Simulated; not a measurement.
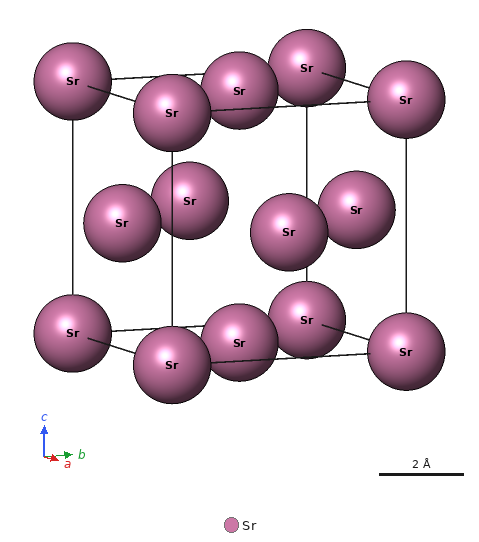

**Figure 1.** The structure as given in the input (spheres-only view of the cell 4 times as large as that of the calculation, set on its symmetry axes, seen slightly off an axis). An atom can appear more than once, as a periodic image.

## Sr: field-gradient calculation

- system: Sr (Fm-3m, 1 atom in the cell)
- method: DFT, LDA, PAW with the program's default frozen-core files, scalar-relativistic, no spin polarisation

The structure derives from an entry of the Crystallography Open Database. It belongs to a series of runs on one base structure; here: volume scaled by 0.99, PAW files.

The input
```yaml
crystal:
  lattice:
    - [0.0, 3.0321748404, 3.0321748404]
    - [3.0321748404, 0.0, 3.0321748404]
    - [3.0321748404, 3.0321748404, 0.0]
  atoms:
    - { symbol: Sr, position: [0.0, 0.0, 0.0] }
kpoints:
  mp_grid: { grid: [10, 10, 10] }
scf:
  occupations: { method: fermi_dirac, width: 0.08 }
hamiltonian:
  xc: lda
  pseudopotentials: { kind: paw }
output:
  forces: true
  stress: true
  eigenvalues: true
  efg: { contact_densities: true }
  write_density: true
  write_potential: true
  elf: true
  volumetric_format: npy
```

Machine: 1 thread of Intel Xeon (Sapphire Rapids), 64 GiB of memory available, shared host.

Launched with:
```bash
dft run input.yaml --threads 1 --pin off --max-ram 3072MiB --backend cpu --events-out ev --progress --plain --runs-dir out
```

The program's output
```
Sr: output.efg is read without spin–orbit coupling, which moves field gradients at and beside such atoms by some per cent and up to a factor of two; PAW files take it under magnetization.noncollinear and magnetization.spin_orbit
Engine: dft, x86_64-unknown-linux-gnu
Pseudopotentials: kind: paw
Pseudopotential: Sr, paw, valence charge 10, recommended cutoff 420 eV (normal), Sr.paw
Functional definition: SPW92
  exchange = slater_x
  correlation = pw_c
Crystal: 1 atoms, lattice volume = 55.756 Å³
Basis set: ecut = 420 eV, 1067 PW (Γ)
Bands: 9, of which v1, the nominal top of the filled ones, is band 5 counted from 1 (4 counted from 0)
Symmetry: 48 space group operations
Space group: Fm-3m (ITA 225), of the structure as read, at distance tolerance 3.8e-5 Å
k-points: 47 of 1000
Non-local potential: Sr, projectors of the file, l = 0: 3, l = 1: 2, l = 2: 2
PAW form: soft (Blöchl's): semilocal exchange-correlation on the pseudo side does not see the compensation charge
PAW frozen core: Sr, regenerated for the run's functional, and the local potential with it (the file was generated under x = pbe(κ = 0.804, μ = 0.2195149727645171), c = pbe(β = 0.06672455060314922))
PAW one-centre angular grid: Sr, 110 points (default); XC on 64 Gauss nodes
Initial density: superposition of atomic densities (neutral atoms: chi_scale 0, normalization atom), corrected by the library's trained network
Initial wavefunctions: pseudopotential atomic-orbital guess
Functional: x = slater, c = lda
SCF iter   1: F=—  HF=-3444.292650 eV  |F-HF|=—  |Δ(HF+E_count)|=         —  Δρ=3.22e-3  dr2=1.87e-3  ethr=1.77e-3  ⟨swp⟩=6.4  Hψ=3677  notcnv=0
preconditioner: auto → none  [metal: Δε(μ)=0.031 eV  Ē_g=3.454 eV  σ=0.080 eV  W_gap=0.10  n_scr=8 (ndim 8)  ℏωp=7.0 eV  f_vac=0.000  D(μ)=1.34/eV (n_scr^D=14)  sad-step TF]
SCF iter   2: F=—  HF=-3444.292744 eV  |F-HF|=—  |Δ(HF+E_count)|=   9.39e-5  Δρ=1.65e-3  dr2=6.11e-4  ethr=1.87e-5  ⟨swp⟩=2.1  Hψ=963  notcnv=0
SCF iter   3: F=—  HF=-3444.292844 eV  |F-HF|=—  |Δ(HF+E_count)|=   1.01e-4  Δρ=2.57e-4  dr2=3.34e-5  ethr=6.11e-6  ⟨swp⟩=2.4  Hψ=676  notcnv=0
SCF iter   4: F=—  HF=-3444.292838 eV  |F-HF|=—  |Δ(HF+E_count)|=   6.78e-6  Δρ=5.11e-5  dr2=8.97e-7  ethr=3.34e-7  ⟨swp⟩=2.0  Hψ=656  notcnv=0
iter 5 did not close the SCF: its close was put off for the readings that it lacked (scf_convergence_deferred on its scf_iter line)
SCF iter   5: F=-3444.292838 eV  HF=-3444.292838 eV  |F-HF|=8.75e-9  |Δ(HF+E_count)|=   3.30e-7  Δρ=6.60e-6  dr2=2.96e-8  ethr=8.97e-9  ⟨swp⟩=2.2  Hψ=511  notcnv=0
SCF iter   6: F=-3444.292838 eV  HF=-3444.292838 eV  |F-HF|=4.39e-10  |Δ(HF+E_count)|=  6.73e-11  Δρ=1.04e-6  dr2=7.12e-10  ethr=2.96e-10  ⟨swp⟩=7.9  Hψ=3180  notcnv=0
SCF 1 converged in 6 iterations: F = -3444.292838 eV  dr2 = 7.12e-10
  greatest PAW one-centre occupation: 0.988 electrons in one spin orbital (limit 2), on the Sr atom at site 0 (counted from 0), in its partial waves of l = 0
SCF converged after 6 iterations
Free energy (F): -3444.292838 eV
Harris-Foulkes:  -3444.292838 eV  (|F-HF|=4.39e-10)
Internal energy: -3444.264948 eV  (E = F + TS)
E sigma→0 (E₀):  -3444.278893 eV
Entropy (-TS):   -0.027890 eV (-27.890 meV/atom)
Fermi energy:    4.773059 eV
--- Per-component energies (eV) ---
  E_band       = -139.185696
  E_kinetic    = 241.269954
  E_local      = -779.153250  (includes V_loc(G=0)·N_el)
  E_nonlocal   = 207.057078
  E_hartree    = 196.765587
  E_xc         = -168.988203
  E_vxc        = -158.416146  (∫ρ·V_xc dr)
  E_paw        = -2597.178276  (= ΣΔE_a)
  E_vpaw       = -43.473844  (= ΣTr[D̂ρ^β])
  E_aug_tail   = -0.000002  (compensation charges beyond the density's cutoff)
  E_ewald      = -544.331972
  E_core_change = 0.294135  (= ΣΔE_core)
  E_smearing   = -0.027890  (= −TS)
  E_closure    = -0.000000  (closes the sum)
  Σ components = -3444.292838   (vs F -3444.292838, Δ=0.00e0)
--- Forces (eV/Å), atoms counted from 1 ---
  atom   1  Sr     0.00000000    -0.00000000     0.00000000
  max |Σ_I F_I| component: 1.12e-30 eV/Å
--- Stress (GPa, compression-positive) ---
       -1.471403       0.000000       0.000000
        0.000000      -1.471403      -0.000000
        0.000000       0.000000      -1.471403
  P = ⅓ Tr σ = -1.4714 GPa (-14.714 kbar)
--- PAW observables at the nuclei: V_zz in 10²¹ V/m², potentials from the cell's mean, atoms counted from 1 ---
  atom   1  Sr V_zz =    +0.000000   η = 0.0000   by run symmetry: forbidden
            electrostatic potential = -5503.766413 V   contact ρ = 399289.663516 e/Å³
--- Band table (eV; the first three rows and the last of 47) ---
  k-point 0: bands = ["-31.7895", "-13.6990", "-13.6990", "-13.6990", "1.1210", "7.0080", "7.0080", "7.0080", "8.4414"]
  k-point 1: bands = ["-31.7883", "-13.7177", "-13.7015", "-13.7015", "1.2804", "6.7763", "7.0805", "7.0805", "8.3500"]
  k-point 2: bands = ["-31.7850", "-13.7663", "-13.7081", "-13.7081", "1.7366", "6.2638", "7.1824", "7.1824", "8.2882"]
  k-point 46: bands = ["-31.7719", "-13.8413", "-13.8073", "-13.7706", "4.7442", "5.2754", "5.4965", "7.0753", "9.7719"]
```

File rho_z.tsv
```
# z_ang	rho[e/angstrom^3]
# format = dft-planar-average/11
# lattice	0.000000000	3.032174840	3.032174840
# lattice	3.032174840	0.000000000	3.032174840
# lattice	3.032174840	3.032174840	0.000000000
# sites	1
# site	38	0.000000000	0.000000000	0.000000000
0.000000	4.112667e-1
0.142938	4.080595e-1
0.285876	3.945495e-1
0.428814	3.635803e-1
0.571752	3.133080e-1
0.714690	2.509146e-1
0.857629	1.885228e-1
1.000567	1.362187e-1
1.143505	9.818758e-2
1.286443	7.341215e-2
1.429381	5.848732e-2
1.572319	4.992502e-2
1.715257	4.514696e-2
1.858195	4.256652e-2
2.001133	4.130780e-2
2.144071	4.093305e-2
2.287009	4.130780e-2
2.429948	4.256652e-2
2.572886	4.514696e-2
2.715824	4.992502e-2
2.858762	5.848732e-2
3.001700	7.341215e-2
3.144638	9.818758e-2
3.287576	1.362187e-1
3.430514	1.885228e-1
3.573452	2.509146e-1
3.716390	3.133080e-1
3.859329	3.635803e-1
4.002267	3.945495e-1
4.145205	4.080595e-1
```

File v_z.tsv
```
# z_ang	v_es[eV]	v_tot[eV]
# format = dft-planar-average/11
# xc	lda
# density_cutoff_ev	1680
# datasets	Sr=:simpson_from_first_knot:soft:shift=-1598758
# lattice	0.000000000	3.032174840	3.032174840
# lattice	3.032174840	0.000000000	3.032174840
# lattice	3.032174840	3.032174840	0.000000000
# sites	1
# site	38	0.000000000	0.000000000	0.000000000
0.000000	-9.765722e0	-1.957347e1
0.142938	-9.258014e0	-1.899213e1
0.285876	-7.817624e0	-1.734158e1
0.428814	-5.683600e0	-1.488904e1
0.571752	-3.212789e0	-1.202712e1
0.714690	-8.004569e-1	-9.184142e0
0.857629	1.235776e0	-6.703728e0
1.000567	2.758973e0	-4.746073e0
1.143505	3.834713e0	-3.270340e0
1.286443	4.631967e0	-2.129551e0
1.429381	5.273052e0	-1.213615e0
1.572319	5.776467e0	-5.053484e-1
1.715257	6.146262e0	5.903418e-3
1.858195	6.404129e0	3.527323e-1
2.001133	6.556445e0	5.527826e-1
2.144071	6.607151e0	6.183549e-1
2.287009	6.556445e0	5.527826e-1
2.429948	6.404129e0	3.527323e-1
2.572886	6.146262e0	5.903418e-3
2.715824	5.776467e0	-5.053484e-1
2.858762	5.273052e0	-1.213615e0
3.001700	4.631967e0	-2.129551e0
3.144638	3.834713e0	-3.270340e0
3.287576	2.758973e0	-4.746073e0
3.430514	1.235776e0	-6.703728e0
3.573452	-8.004569e-1	-9.184142e0
3.716390	-3.212789e0	-1.202712e1
3.859329	-5.683600e0	-1.488904e1
4.002267	-7.817624e0	-1.734158e1
4.145205	-9.258014e0	-1.899213e1
```

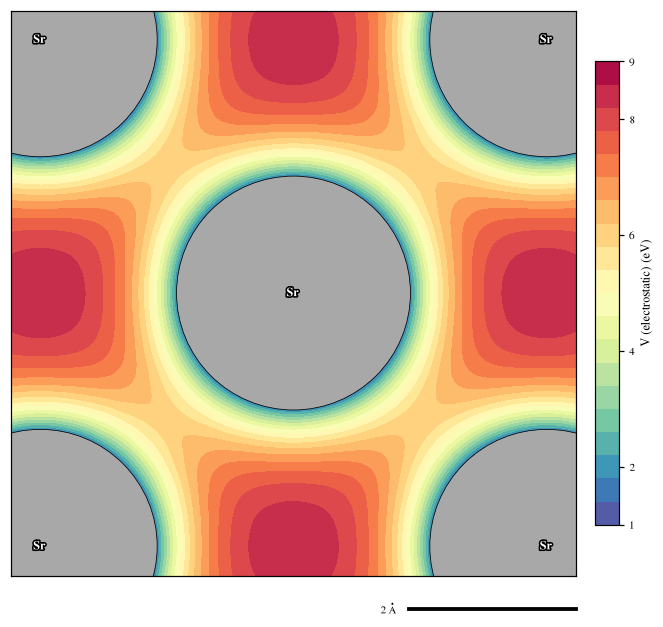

**Figure 2.** Electrostatic potential energy of an electron on the (010) plane of the conventional cell. Grey discs, where drawn, cover atomic cores. Atoms in the plane: Sr. Outside the cores the potential energy rises away from the atoms and is highest about 3.0 Å from the nearest atoms; outside the discs it spans about 7 eV, and its zero is arbitrary. The plotted fields are those of the smooth pseudo-waves, so they aren't physical inside the PAW spheres.

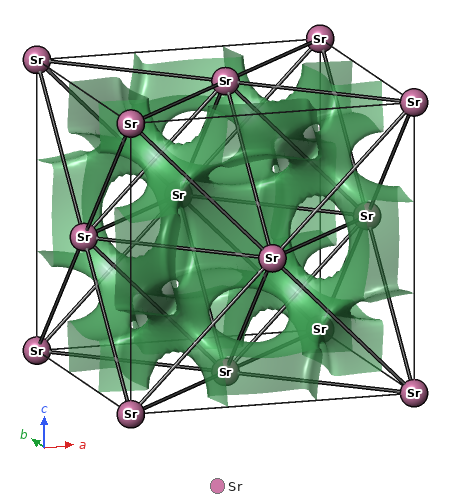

**Figure 3.** Isosurface of the ELF at 0.4 (green), seen slightly off an axis. Core shells and regions of very low density are left out. Sticks mark near contacts. The outline is the cell set on symmetry axes. Profiles from the grid: Sr–Sr (4.29 Å): the ELF is about 0.30 at the midpoint (no shared electron pair).

Summary

| quantity | value |
| --- | --- |
| outcome | converged |
| space group (tolerance 0.01 Å) | Fm-3m (225) |
| electrons treated | 10 |
| free energy | −3444.2928 eV |
| Fermi energy | 4.773 eV |
| pressure | −1.47 GPa |
| field gradient V_zz (10²¹ V/m²) | zero at all sites |
| largest force (length of the vector) | under 0.001 eV/Å |
| wall time | 1.9 s |
| peak memory | 0.37 GiB |

The program warns: the field gradients leave out spin–orbit coupling.
